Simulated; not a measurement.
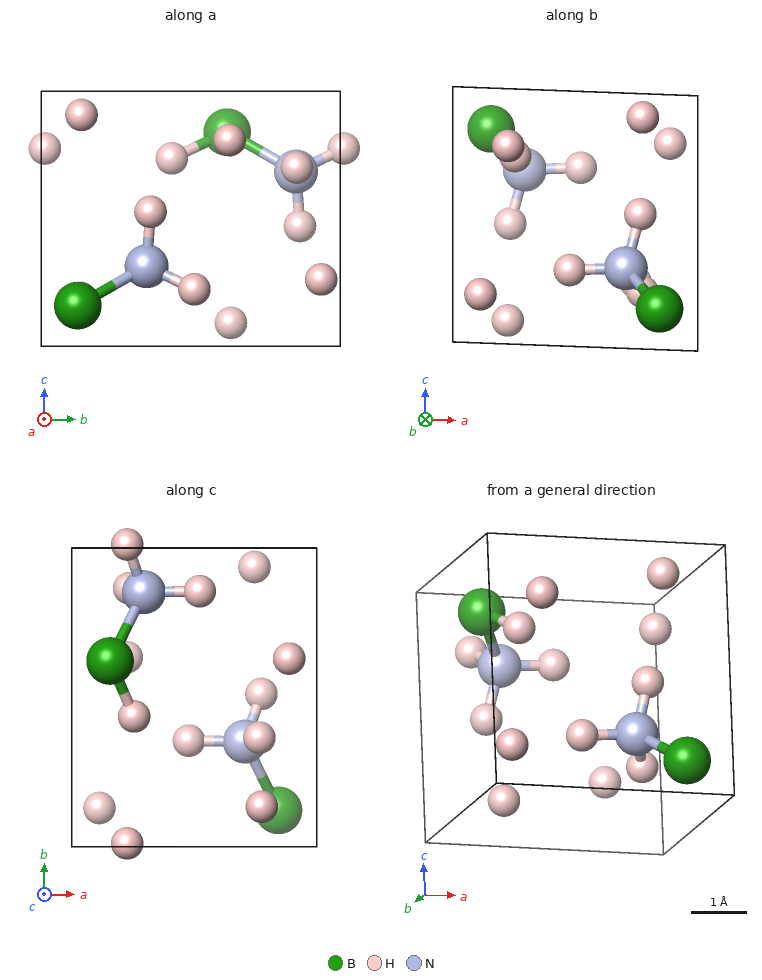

The crystal in a ball-and-stick representation, seen along the a axis, along the b axis, along the c axis and from a general direction. Atoms at the boundary of the conventional unit cell (the box) are drawn once for each face, edge or corner they touch.

The cell is given by a = 4.512 Å, b = 5.503 Å, c = 4.701 Å, α = 90.00°, β = 92.14°, γ = 90.00°.

Bonding distances used: B–H up to 1.45 Å, B–N up to 1.80 Å, H–N up to 1.32 Å (cut-off distances).

What is the chemical formula?

BH6N. The cell holds 2 B, 12 H, 2 N, counting shared atoms by their share.

Determine the space group.

P2_1 (No. 4).

How is N coordinated?

Each N has three H and one B in a distorted tetrahedral arrangement (about 1.0 Å to H, 1.6 Å to B).

Describe the connectivity.

The bonds build separate BH6N groups.

The structure was taken from a structure listed in the Materials Project. Earlier steps of the study may have refined or changed the cell and positions. The program was used for an electronic-structure calculation on it.

Time and hardware: the run behind this (16 atoms in its input) needed 85 s (wall time) on one thread of AMD EPYC 7R43 (Zen 3). Command: `dft run input.yaml --threads 1 --pin off --max-ram 2560MiB --backend cpu --events-out ev --progress --plain --runs-dir out`. The host was shared, and the program was a development build.
